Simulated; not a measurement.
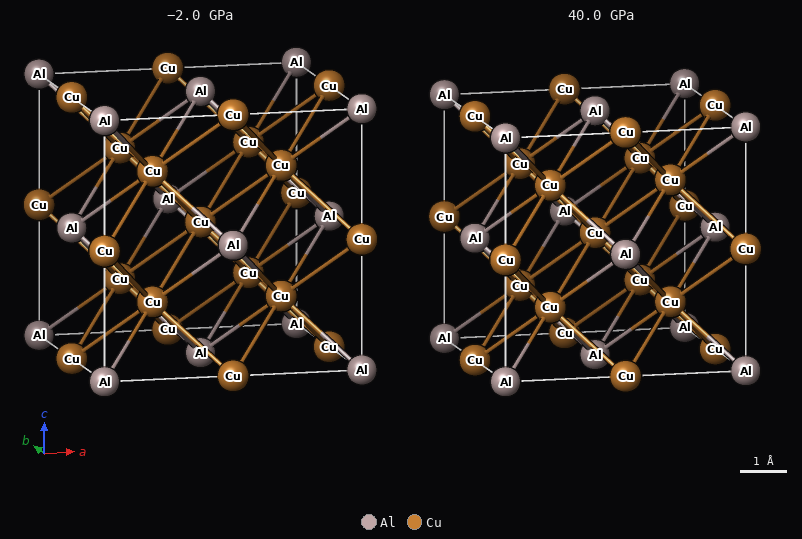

Solid AlCu3 (set up in Fm-3m), relaxed (cell and atoms) at several target pressures. The picture shows the first and the last member. The picture is a ball-and-stick view of the conventional cell (4 times the calculation's cell), seen slightly off an axis. Lengths and directions refer to the drawn axes.

Computed with an electronic-structure code: DFT PBE, scalar-relativistic, plane waves, PAW. Settings: plane-wave cutoff 420 eV; k-point mesh 12 × 12 × 12 at −2.0 to 20.0, 14 × 14 × 14 at 40.0 GPa; occupations gaussian; smearing width 0.1 eV; no spin polarisation; cell and atoms relaxed; force threshold 0.008 eV/Å.

| pressure (GPa) | volume (Å³/atom) | a (Å) |
| --- | --- | --- |
| −2.0 | 12.737 | 5.885 |
| 0.0 | 12.541 | 5.854 |
| 2.0 | ? | ? |
| 5.0 | 12.109 | 5.786 |
| 10.0 | 11.755 | 5.729 |
| 20.0 | 11.179 | 5.634 |
| 40.0 | 10.353 | 5.492 |

Estimate the missing row from the others, and compare with the calculation.

Murnaghan's form V = V₀(1 + B′P/B₀)^(−1/B′), with V₀ = 12.541 Å³ from the row at zero pressure, fits the other rows with B₀ = 134 GPa and B′ = 4.36 (largest miss 0.006 Å³). At 2.0 GPa it gives 12.541 × (1 + 4.36 × 2.0/134)^(−1/4.36) = 12.361 Å³ per atom. The calculation gives 12.358 Å³/atom (a = 5.826 Å). The estimate is 0.003 Å³/atom too high. From the first member to the last: Cu–Cu 2.548 → 2.378 Å, Al–Cu 2.548 → 2.378 Å.

The whole series:

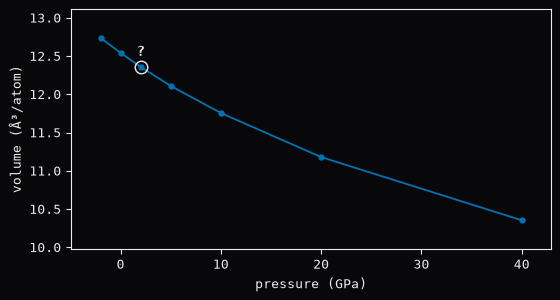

Timing: 7 of the runs behind this (inputs of 4 atoms) needed 19 to 33 s of wall time each (median 26 s), on one thread of Arm Neoverse V2 or Intel Xeon 6975P-C (Granite Rapids). Among them: PBE cell relaxation, 19 s. Launch command: `dft run input.yaml --threads 1 --pin off --max-ram 2560MiB --backend cpu --events-out ev --progress --plain --runs-dir out`. The hosts were shared, so the times are rough. The program was a development build.
